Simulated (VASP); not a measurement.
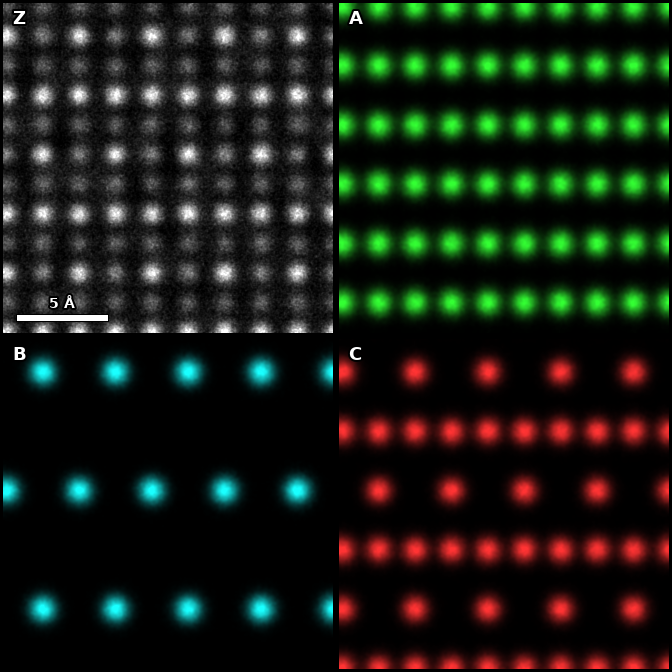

Cu4I3Br (C2/m, No. 12) along [001]. Panel Z: Simulation: incoherent imaging, intensity Z^1.7 per atom, probe width 0.83 Å, thin sample. The probe carries 15 % of its weight in a tail 2.5 times as wide. Shot noise and the speckle of an amorphous layer were added. The other panels are simulated element maps (the number of atoms of one element along the beam, blurred by 1.1 Å, with counting noise; each on its own scale, no channelling). Atomic positions: a cell listed in the Materials Project, as set up for an electronic-structure calculation.

```cif
data_structure
_symmetry_space_group_name_H-M 'C2/m'
_symmetry_Int_Tables_number 12
_cell_length_a 13.2648
_cell_length_b 4.0084
_cell_length_c 6.9288
_cell_angle_alpha 90.000
_cell_angle_beta 100.065
_cell_angle_gamma 90.000
_cell_volume 362.74
loop_
_atom_site_label
_atom_site_type_symbol
_atom_site_symmetry_multiplicity
_atom_site_Wyckoff_symbol
_atom_site_fract_x
_atom_site_fract_y
_atom_site_fract_z
_atom_site_occupancy
I1 I 4 i 0.24898 0.00000 0.74726 1
I2 I 2 a 0.00000 0.00000 0.00000 1
Br1 Br 2 d 0.00000 0.50000 0.50000 1
Cu1 Cu 4 i 0.12407 0.00000 0.37641 1
Cu2 Cu 4 i 0.12478 0.50000 0.87316 1
```

Which element does each lettered map show?

Answer. A: Cu, B: Br, C: I. The projected cell (4.01 × 6.83 Å, 107°) holds 8 columns: 4 of Cu, 3 of I and 1 of Br. No column is shared by two of the mapped elements.

Run time: the PBE single point behind this (8 atoms in its input) took 13 min of wall time on one MPI rank of Intel Xeon 6975P-C (Granite Rapids). The command was `mpirun -np 1 vasp_std > vasp.out`. The host was shared with other jobs, which can slow a run.
